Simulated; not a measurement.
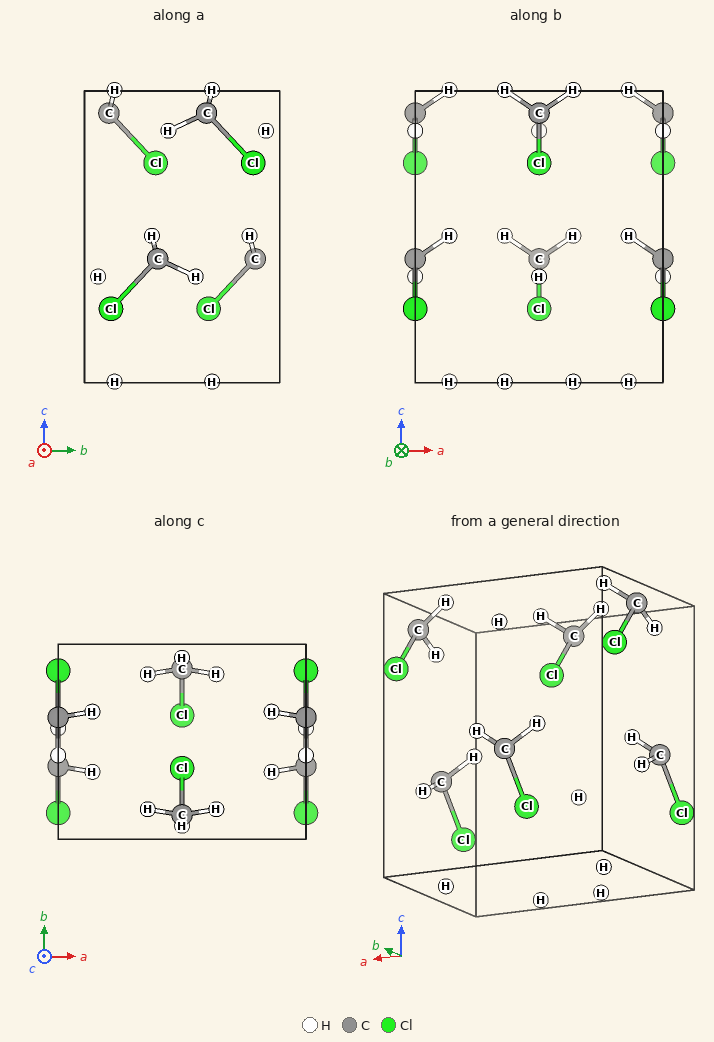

Ball-and-stick representation of a periodic structure, projected along the a axis, along the b axis, along the c axis and from a general direction. Atoms at the boundary of the conventional unit cell (the box) are drawn once for each face, edge or corner they touch.

The box has a = 6.501 Å, b = 5.121 Å, c = 7.652 Å, α = 90.00°, β = 90.00°, γ = 90.00°.

Contacts drawn as bonds: C–Cl up to 2.06 Å, C–H up to 1.37 Å (cut-off distances).

Question: Find the formula by counting the atoms in the cell.

Answer: H3CCl. The cell holds 12 H, 4 C, 4 Cl, counting shared atoms by their share.

Question: Lattice type?

Answer: Base-centred orthorhombic.

Question: How do the bonded atoms link up through the crystal?

Answer: The bonds build separate H3CCl groups.

Its origin is a structure based on an entry of the Materials Project. Earlier steps of the study may have refined or changed the cell and positions. A calculation with the program used it as input.

Timing: the PBE+D3(BJ) single point behind this (10 atoms in its input) took 3.2 s (wall time) on 2 threads of Arm Neoverse V1, with a peak memory of 0.34 GiB. The host was shared, and the program was a development build.
